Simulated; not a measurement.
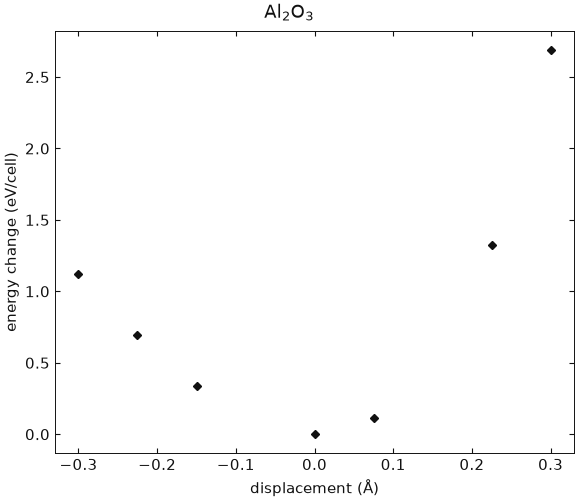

The figure shows the energy change against displacement for Al₂O₃, space group Cmc2_1 (No. 36).

The given structure:
```xyz
10
Lattice="4.8344 -2.7555 0.0000 4.8344 2.7555 0.0000 0.0000 0.0000 4.9296" Properties=species:S:1:pos:R:3 pbc="T T T"
Al    8.0436   -0.8853    4.5931
Al    1.6252   -0.8853    4.5931
Al    8.0436    0.8853    2.1283
Al    1.6252    0.8853    2.1283
O     4.8344   -1.5480    2.4113
O     7.5310   -0.6604    2.8965
O     2.1378   -0.6604    2.8965
O     7.5310    0.6604    0.4317
O     2.1378    0.6604    0.4317
O     4.8344    1.5480    4.8761
```

Calculation: one atom of a crystal moved along a line, all else fixed, by plane-wave density functional theory with PAW datasets, free energies less that of the undisturbed cell, pressure positive in compression; scalar-relativistic. Level: r2SCAN, no spin polarisation.

wave cutoff 500 eV; k mesh 6×6×6; occupations Gaussian; smearing width 0.05 eV; k shift (0, 0, 0) (mesh steps); start relaxed; moved atom 1; direction (0.9669, −0.1917, 0.1684) (Cartesian unit vector).

From this curve and the settings, what does the calculation give for the force along the direction (sum over moved atoms), pressure and gap on the k mesh at the same points?

The force along the direction (sum over moved atoms) falls from 6.1 eV/Å at displacement −0.300 Å to −22.9 eV/Å at 0.300 Å, and changes sign near 0.00 Å. The pressure goes from 1.486 GPa at displacement −0.300 Å to 7.844 GPa at 0.300 Å, not monotonically, with a low of −0.001 GPa at 0.000 Å. The gap on the k mesh stays open and runs from 3.961 eV at displacement −0.300 Å to 4.905 eV at 0.300 Å, with its largest value, 5.031 eV, at 0.075 Å.

```csv
displacement (Å),force along the direction (sum over moved atoms) (eV/Å),pressure (GPa),gap on the k mesh (eV)
-0.300,6.1,1.486,3.961
-0.225,5.3,0.748,4.231
-0.150,4.1,0.184,4.500
0.000,0.0,-0.001,4.973
0.075,-3.3,0.637,5.031
0.225,-14.0,4.274,4.974
0.300,-22.9,7.844,4.905
```

Cost: 7 of the runs behind this (r2SCAN single point; inputs of 10 atoms) needed 22 to 56 s of wall time each (median 51 s), on 2 threads of Arm Neoverse V1. Launch command: `dft run input.yaml --threads 2 --pin off --max-ram 5120MiB --backend cpu --events-out ev --progress --plain --runs-dir out`. The hosts were shared, and the program was a development build.
